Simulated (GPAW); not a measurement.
# TiO2 (C2/c) in GPAW: single point with r2SCAN

Aim: the single point of TiO2 with r2SCAN.

All numbers are computed with GPAW 26.7.0; they aren't measurements. Logs are shortened: lines on timing, memory, paths and dates and some standing lists are left out, and cuts for length are marked. The log counts tension as positive stress, the text compression.

### 1 The crystal as given

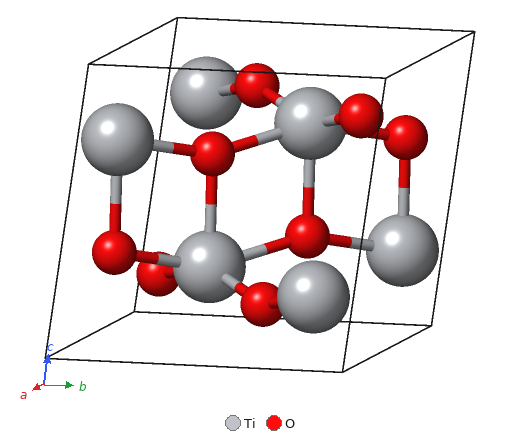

The structure, seen slightly off an axis (titanium light grey, oxygen red).

The cell is a database's computed one.

### 2 Single point, r2SCAN

Contents of run.py:

```python
from ase.dft.bandgap import bandgap
from ase.io import write
from ase.spacegroup import crystal
from ase.units import GPa
from gpaw import GPAW, PW

# Ti 4e
# O 8f
atoms = crystal(['Ti', 'O'],
                basis=[[0.5, 0.63411, 0.75],
                       [0.209988, 0.121233, 0.167149]],
                spacegroup=15, setting=1,  # C2/c
                cellpar=[5.412068, 5.41331, 5.47203911, 90.0, 118.7684133, 90.0],
                primitive_cell=True)

calc = GPAW(mode=PW(550),
            xc='MGGA_X_R2SCAN+MGGA_C_R2SCAN',
            kpts={'size': (5, 5, 4), 'gamma': True},
            occupations={'name': 'fermi-dirac', 'width': 0.05},
            nbands=43,
            maxiter=120,
            txt='gpaw.txt')
atoms.calc = calc
energy = atoms.get_potential_energy()
forces = atoms.get_forces()
stress = atoms.get_stress()
calc.write('gs.gpw')
write('result.traj', atoms)
print(f'Energy: {energy:.6f} eV')
print('Forces (eV/A):')
print(forces.round(4))
print('Stress (GPa):', (stress / GPa).round(3))
print('Fermi level:', round(calc.get_fermi_level(), 4), 'eV')
print(f'Gap: {bandgap(calc)[0]:.4f} eV, direct: {bandgap(calc, direct=True)[0]:.4f} eV')
```

Potentials or basis: GPAW PAW data sets (gpaw-data 1.2.1), pw.

Started as:

```bash
$ OMP_NUM_THREADS=1 python run.py
```

gpaw.txt:

```text
__  _  _
 | _ |_)|_||  |
 |__||  | ||/\| - 26.7.0

Input parameters:
  mode=PW(ecut=550.0),
  kpts=MonkhorstPack(size=(5, 5, 4), gamma=True),
  maxiter=120,
  nbands=43,
  occupations=Occupations(name='fermi-dirac', width=0.05),
  xc=XC(name='MGGA_X_R2SCAN+MGGA_C_R2SCAN')

Diagonalizing LCAO Hamiltonian
Converting LCAO to pw mode

               O
        O
           Ti   Ti
                   O
            O

Atoms  # Å, Bohr magnetons
|   | symbol |         x |         y |        z |    initial magnetic moments |
|---|--------|-----------|-----------|----------|-----------------------------|
| 0 |     Ti |  0.730886 | -1.980676 | 3.597478 | ( 0.0000,  0.0000,  0.0000) |
| 1 |      O |  2.082260 | -0.656272 | 3.994884 | ( 0.0000,  0.0000,  0.0000) |
| 2 |      O | -0.620488 | -0.656272 | 3.200072 | ( 0.0000,  0.0000,  0.0000) |
| 3 |     Ti |  2.047651 |  1.980676 | 1.199159 | ( 0.0000,  0.0000,  0.0000) |
| 4 |      O |  0.696277 |  0.656272 | 0.801753 | ( 0.0000,  0.0000,  0.0000) |
| 5 |      O |  3.399025 |  0.656272 | 1.596565 | ( 0.0000,  0.0000,  0.0000) |

Unit cell  # Å
| periodic |         x |         y |        z |  lengths |     angles |
|----------|-----------|-----------|----------|----------|------------|
|      yes |  2.706034 | -2.706655 | 0.000000 | 3.827349 | 109.893361 |
|      yes |  2.706034 |  2.706655 | 0.000000 | 3.827349 | 109.893361 |
|      yes | -2.633531 |  0.000000 | 4.796637 | 5.472039 |  90.013147 |

Number of symmetries: 2
Symmetry operations  # r_c * U_cc + t_c -> r_c
|   | kind |            matrix            |
|---|------|------------------------------|
| 0 |  E   |  1, 0, 0,  0, 1, 0,  0, 0, 1 |
| 1 |  i   | -1, 0, 0,  0,-1, 0,  0, 0,-1 |

BZ-sampling:
  Number of BZ points: 100
  Number of IBZ points: 51

  Monkhorst-Pack size: [5, 5, 4]
  Monkhorst-Pack shift: [0.0, 0.0, 0.125]

K-points  # in reciprocal-cell coordinates
|     |                                coordinates |     weight |
|-----|--------------------------------------------|------------|
|   0 | (  0.00000000,   0.00000000,   0.00000000) | 0.01000000 |
|   1 | (  0.00000000,   0.00000000,   0.25000000) | 0.02000000 |
|   2 | (  0.00000000,   0.00000000,   0.50000000) | 0.01000000 |
|   3 | (  0.00000000,   0.20000000,  -0.25000000) | 0.02000000 |
|   4 | (  0.00000000,   0.20000000,   0.00000000) | 0.02000000 |
|   5 | (  0.00000000,   0.20000000,   0.25000000) | 0.02000000 |
|   6 | (  0.00000000,   0.20000000,   0.50000000) | 0.02000000 |
|   7 | (  0.00000000,   0.40000000,  -0.25000000) | 0.02000000 |
|   8 | (  0.00000000,   0.40000000,   0.00000000) | 0.02000000 |
|   9 | (  0.00000000,   0.40000000,   0.25000000) | 0.02000000 |
| ... |                                            |            |
|  50 | (  0.40000000,   0.40000000,   0.50000000) | 0.02000000 |

Plane wave coefficients: 2089
Cutoff: 550.0 eV

Spin-components: 1 (collinear spins)
Bands:           43
Projectors:      32
Spin-degeneracy: 2
Datatype:        complex128

Parallelization:
  kpt:    1
  domain: 1
  band:   1

Density:
  Valence electrons: 48.0
  Components: 1
  Grid points: [21 21 30]
  Charge: 0.0  # |e|

Potential:
  Grid points: [21 21 30]

species:
  Ti:
    name:    Titanium
    Z:       22.0
    valence: 12
    core:    10
    charge:  0.0  # [|e|]
    compensation charges:
      type: gauss
      rc: 0.38  # [Å]
      lmax: 2
    cutoffs:
      filter: 2.23  # [Å]
      core: 1.02  # [Å]
    projectors
    | kind |    occ | energy [eV] | rcut [Å] |
    |------|--------|-------------|----------|
    |   3s |  2.000 |     -62.623 |    1.270 |
    |   4s |  2.000 |      -4.466 |    1.270 |
    |   3p |  6.000 |     -38.862 |    1.058 |
    |   4p |  0.000 |      -1.466 |    1.058 |
    |   3d |  2.000 |      -4.258 |    1.058 |
    |    d |        |      22.953 |    1.058 |

    Using partial waves for Ti as LCAO basis

  O:
    name:    Oxygen
    Z:       8.0
    valence: 6
    core:    2
    charge:  0.0  # [|e|]
    compensation charges:
      type: gauss
      rc: 0.21  # [Å]
      lmax: 2
    cutoffs:
      filter: 1.17  # [Å]
      core: 0.83  # [Å]
    projectors
    | kind |    occ | energy [eV] | rcut [Å] |
    |------|--------|-------------|----------|
    |   2s |  2.000 |     -23.961 |    0.688 |
    |   2p |  4.000 |      -9.029 |    0.598 |
    |    s |        |       3.251 |    0.688 |
    |    p |        |      18.182 |    0.598 |
    |    d |        |       0.000 |    0.619 |

    Using partial waves for O as LCAO basis

Reference energy: -54611.437768  # eV

eigensolver:
  PPCG
  Converge bands: occupied
  niter=2

density mixing:
  MSR1-Mixer
  Pratt-step length: 0.05
  Maximum mixing coefficient: 0.75
  Old densities: 10
  SVD Regularization: 0.005
  Good broyden scale: 1.0
  Trust region scale: 1.0
  Backstep threshold: 4.0
  History deletion threshold: 6.0
  Fourier metric: weight=20.0, sigma=0.015

occupation numbers:
  Fermi-Dirac:
    width: 0.0500  # eV

poisson solver:
  ecut: 4400.0  # eV

xc functional:
  name: MGGA_X_R2SCAN+MGGA_C_R2SCAN with 2 nearest neighbor stencil

convergence criteria:
- Maximum [total energy] change in last 3 cyles: 0.0005 eV / valence electron
- Maximum integral of absolute [dens]ity change: 0.0001 electrons / valence electron
- Maximum integral of absolute [eigenst]ate change: 4e-08 eV^2 / valence electron
maximum number of iterations: 120

SCF iterations
|iter     | |      energy | eigst |  dens |
|---------|-|-------------|-------|-------|
|iter:   1| |  -95.524772 | -0.31 |       |
|iter:   2| |  -73.158670 | -1.45 | -0.78 |
|iter:   3| |  -73.652833 | -0.23 | -0.82 |
|iter:   4| |  -66.893796 | -0.94 | -0.75 |
|iter:   5| |  -66.655687 | -2.09 | -1.48 |
|iter:   6| |  -66.703172 | -2.09 | -1.64 |
|iter:   7| |  -66.648805 | -3.35 | -1.92 |
|iter:   8| |  -66.642082 | -3.81 | -2.41 |
|iter:   9| |  -66.642186c| -5.42 | -3.51 |
|iter:  10| |  -66.642180c| -6.53 | -3.72 |
|iter:  11| |  -66.642176c| -6.99 | -3.89 |
|iter:  12| |  -66.642176c| -7.97c| -4.72c|

Converged in 12 steps
Energy contributions relative to reference atoms: (reference = -54611.437768)

Energy contributions:
  Kinetic:          38.963289
  Coulomb:         -48.619396
  Zero:              0.260131
  External:          0.000000
  Xc:              -57.246199
  Entropy:          -0.000000
  Spinorbit:         0.000000
  ----------------------------
  Free energy:     -66.642176
  Extrapolated:    -66.642176

dipole moment: (0.000001, 0.000000, 0.000002)  # |e|*Ang

Fermi level: 4.712
Eigenvalues  # (at kpt = [0.000, 0.000, 0.000])
| band index |      eig [eV] | occ [0-2] |
|------------|---------------|-----------|
|          0 |       -55.257 |     2.000 |
|        ... |               |           |
|         16 |         1.391 |     2.000 |
|         17 |         1.416 |     2.000 |
|         18 |         1.444 |     2.000 |
|         19 |         2.637 |     2.000 |
|         20 |         2.680 |     2.000 |
|         21 |         2.705 |     2.000 |
[... 8 lines left out ...]
|         30 |         8.593 |     0.000 |
|         31 |         8.868 |     0.000 |
|        ... |               |           |
|         42 |        22.395 |     0.000 |

Gap: 2.446 eV
Transition (v -> c):
  (s=0, k=32, n=23, [0.40, -0.40, 0.00]) -> (s=0, k=0, n=24, [0.00, 0.00, 0.00])
Direct/indirect transitions are different
Direct gap: 2.808 eV
Transition at: (s=0, k=1, n=23, [0.00, 0.00, 0.25])

Forces  # eV/Ang
|        x |        y |        z |
|----------|----------|----------|
|  0.00000 | -0.07247 |  0.00005 |  # Ti   0
| -0.00237 | -0.04541 |  0.19183 |  # O    1
|  0.00237 | -0.04541 | -0.19180 |  # O    2
| -0.00000 |  0.07247 | -0.00005 |  # Ti   3
|  0.00237 |  0.04541 | -0.19183 |  # O    4
| -0.00237 |  0.04541 |  0.19180 |  # O    5

Stress tensor  # eV/Ang^3
|         x |         y |        z |
|-----------|-----------|----------|
|  0.093653 | -0.000000 | 0.002270 |
| -0.000000 |  0.094153 | 0.000000 |
|  0.002270 |  0.000000 | 0.093509 |

# Writing to gs.gpw (mode='')
```

Wall time 5.8 min (1 thread of Arm Neoverse V1, shared host); peak memory 0.34 GiB.

These settings aren't checked as converged: the numbers below hold their error.

Results:

```
Free energy            : -66.6422 eV
Pressure               : -15.0 GPa
Largest force          : 0.197 eV/Å
Band gap on the k mesh : 2.45 eV, indirect (least direct gap 2.81 eV)
```

Caveat: the cutoff is short for stress and forces, so pressures can be off by a GPa or more; the PAW data sets were made with another functional, which shifts forces and pressure a little; an odd mesh through Γ misses points on the zone boundary, where band edges often lie.
